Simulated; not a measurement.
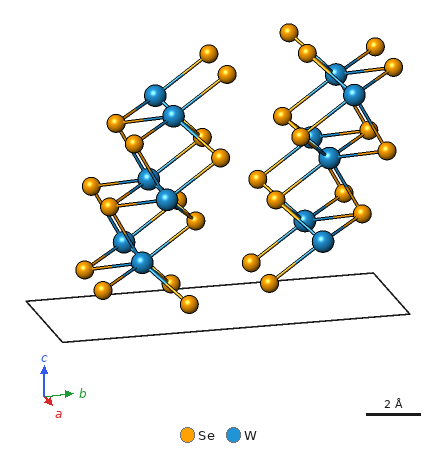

A slab of composition W$_{3}$Se$_{7}$ (cut from the P6_3/mmc phase), before the relaxation. The picture is a ball-and-stick view of the 2 × 1 repeat of the cell, outlined in the plane, without the vacuum (origin shifted), seen slightly off an axis.

Case: (1 0 1) slab, atoms relaxed. The slab is the (1 0 1) face of WSe2.

Method: DFT PBEsol, scalar-relativistic, plane waves, PAW.

Input file:
```yaml
crystal:
  lattice:
    - [3.2711503925, 0.0, 0.0]
    - [-1.6355751962, 13.5207768413, 0.0]
    - [0.0, 0.0, 23.5498361009]
  atoms:
    - { symbol: Se, position: [0.2093066358, 0.4186132716, 0.318473554] }
    - { symbol: Se, position: [0.8345928058, 0.6691856117, 0.3286551806] }
    - { symbol: Se, position: [0.0882510926, 0.1765021853, 0.3482591397] }
    - { symbol: W, position: [0.6560954378, 0.3121908757, 0.3725742653] }
    - { symbol: W, position: [0.9097537246, 0.8195074493, 0.3921782245] }
    - { symbol: Se, position: [0.4775980698, 0.9551961397, 0.41649335] }
    - { symbol: Se, position: [0.7312563566, 0.4625127133, 0.4360973092] }
    - { symbol: Se, position: [0.3565425267, 0.7130850533, 0.4462789357] }
    - { symbol: Se, position: [0.6102008135, 0.2204016269, 0.4658828949] }
    - { symbol: W, position: [0.1780451587, 0.3560903173, 0.4901980204] }
    - { symbol: W, position: [0.4317034455, 0.8634068909, 0.5098019796] }
    - { symbol: Se, position: [0.9995477906, 0.9990955813, 0.5341171051] }
    - { symbol: Se, position: [0.2532060775, 0.5064121549, 0.5537210643] }
    - { symbol: Se, position: [0.8784922475, 0.756984495, 0.5639026908] }
    - { symbol: Se, position: [0.1321505343, 0.2643010686, 0.58350665] }
    - { symbol: W, position: [0.6999948795, 0.399989759, 0.6078217755] }
    - { symbol: W, position: [0.9536531663, 0.9073063326, 0.6274257347] }
    - { symbol: Se, position: [0.5214975115, 0.0429950229, 0.6517408603] }
    - { symbol: Se, position: [0.7751557983, 0.5503115966, 0.6713448194] }
    - { symbol: Se, position: [0.4004419683, 0.8008839366, 0.681526446] }
basis:
  ecutwfc: 420
kpoints:
  mp_grid: { grid: [8, 2, 1] }
hamiltonian:
  xc: pbesol
scf:
  occupations: { method: gaussian, width: 0.05 }
output:
  forces: true
  eigenvalues: true
  write_density: true
  write_potential: true
  elf: true
  volumetric_format: npy
relax:
  adjacent_minimum: "off"
  f_tol: 0.02
  max_steps: 60
efield:
  axis: 3
  dipole_correction: true
  ramp_width: 0.04
```

Launched with:
```bash
dft run input.yaml --threads 2 --pin off --max-ram 5120MiB --backend cpu --events-out ev --progress --plain --runs-dir out
```

> What does the optimiser find from here?

After 12 accepted moves (13 points after the start) the energy has fallen by 2.544 eV per cell of the calculation. Largest force component: 2.4 eV/Å at the start, 0.011 eV/Å at the end. The line search rejected the trial step at point 11 of the run, counted from 0. The largest moves relative to the structure's centre, 1.52 Å, are those of Se2 and Se19. Se19 goes at 65° to the normal (+c side). By element the largest moves are Se 1.52 Å, W 0.35 Å. The lattice vectors keep their values. Some distances before and after: Se13–Se19 3.271 → 3.825 Å, Se9–Se12 3.770 → 3.352 Å, Se15–Se18 3.770 → 3.357 Å, Se2–W5 2.524 → 2.272 Å. Among the angles between lasting bonds that change: Se15–W16–Se19 136.1° → 108.1°, Se13–W16–Se19 80.8° → 106.4°, Se13–W16–Se15 136.1° → 145.5°.

The end point in the same view:

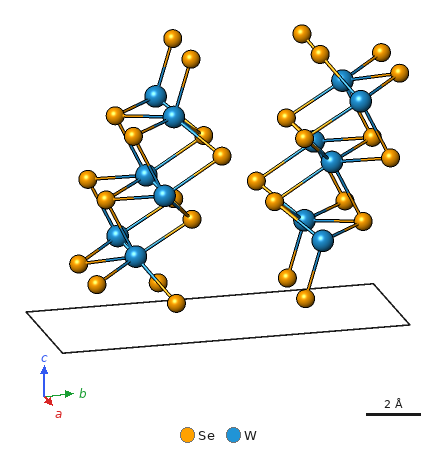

The PBEsol relaxation behind this (20 atoms in its input) needed 50 min on 2 threads of Intel Xeon at 2.5 GHz (Skylake/Cascade Lake), with a peak memory of 3 GiB. The host was shared, and the program was a development build.
